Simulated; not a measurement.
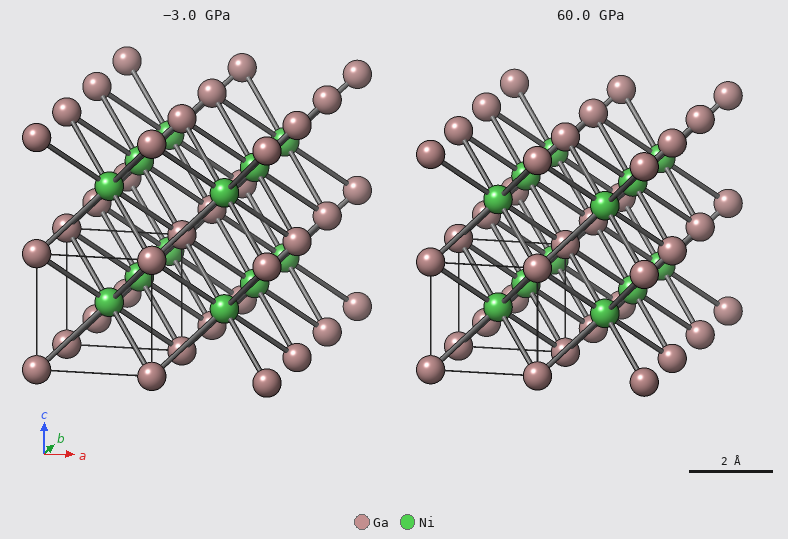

A crystal of GaNi (set up in Pm-3m), relaxed (cell and atoms) at several target pressures. The picture shows the first and the last member. A ball-and-stick model of the cell of the calculation, repeated 2 × 3 × 2 with one cell outlined, seen slightly off an axis.

Computed with an electronic-structure code: DFT PBEsol, scalar-relativistic, plane waves, PAW. (plane-wave cutoff 420 eV; k-point mesh 14 × 14 × 14 at −3.0 to 30.0, 16 × 16 × 16 at 60.0 GPa; occupations gaussian; smearing width 0.1 eV; no spin polarisation; cell and atoms relaxed; force threshold 0.008 eV/Å)

```tsv
pressure (GPa)	volume (Å³/atom)	a (Å)
−3.0	12.068	2.890
0.0	11.857	2.873
3.0	11.664	2.857
8.0	11.379	2.834
15.0	?	?
30.0	10.453	2.755
60.0	9.632	2.681
```

Fill in the missing row.

Murnaghan's form V = V₀(1 + B′P/B₀)^(−1/B′), with V₀ = 11.857 Å³ from the row at zero pressure, fits the other rows with B₀ = 178 GPa and B′ = 4.32 (largest miss 0.006 Å³). At 15.0 GPa it gives 11.857 × (1 + 4.32 × 15.0/178)^(−1/4.32) = 11.035 Å³ per atom. The calculation gives 11.036 Å³/atom (a = 2.805 Å). The estimate is 0.001 Å³/atom too low. From the first member to the last: Ga–Ni 2.503 → 2.322 Å.

The whole series:

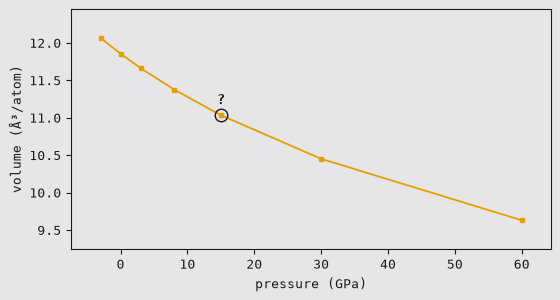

Run times: 7 of the runs behind this (inputs of 2 atoms) took 12 to 15 s of wall time each (median 12 s), on one thread (processor not recorded). Among them: PBEsol cell relaxation, 12 s. The program was a development build.
